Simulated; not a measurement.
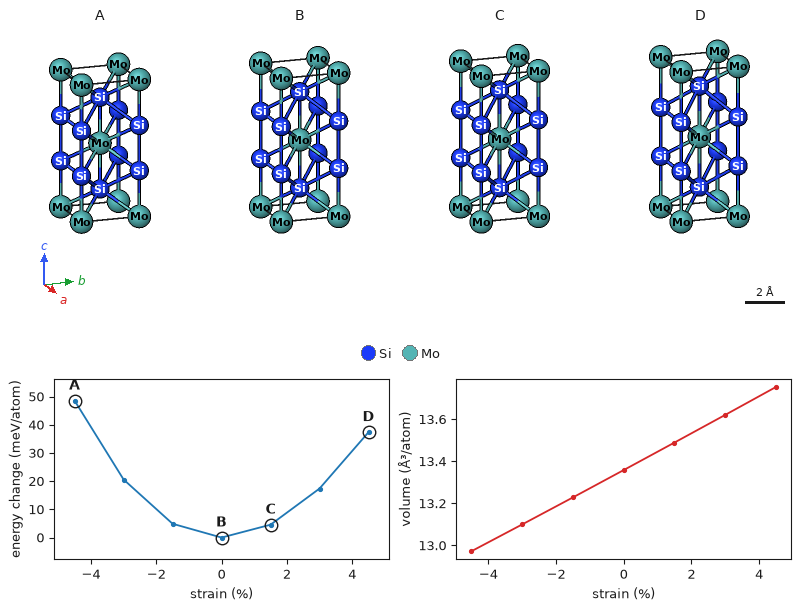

Members of a series of calculations on a crystal of Si$_{2}$Mo (set up in I4/mmm), marked on the first curve. Style: ball-and-stick. Shown: the cell of the calculation, slightly off an axis.

Method: DFT r2SCAN, scalar-relativistic, plane waves, PAW. Set-up: plane-wave cutoff 500 eV; k-point mesh 12 × 12 × 6; occupations gaussian; smearing width 0.1 eV; no spin polarisation.

Which kind of strain is it, and how does the structure respond?

Uniaxial strain along c; a, b and atoms relaxed. A (strain −4.5 %): energy change 48.6 meV/atom, volume 12.97 Å³ per atom. B (strain 0.0 %): energy change 0.0 meV/atom, volume 13.36 Å³ per atom. C (strain 1.5 %): energy change 4.6 meV/atom, volume 13.49 Å³ per atom. D (strain 4.5 %): energy change 37.4 meV/atom, volume 13.75 Å³ per atom. The rest compares A with D. The drawn cell changes as follows: a = b 3.229 → 3.178 Å (−1.6 %), c 7.467 → 8.171 Å (+9.4 %); the volume changes by +6.0 %. Among the bonded contacts that change: Mo–Si 2.500 → 2.751 Å, Si–Si 2.466 → 2.668 Å, Si–Si 2.611 → 2.657 Å.

Wall-clock times with 6 atoms in the input, where recorded: r2SCAN single point, 52 s on one thread of Intel Xeon at 2.5 GHz (Skylake/Cascade Lake); r2SCAN cell relaxation (6 runs), 1.7 to 2.3 min each on one thread of Arm Neoverse V2. This isn't a like-for-like benchmark. The hosts were shared, and the program was a development build.
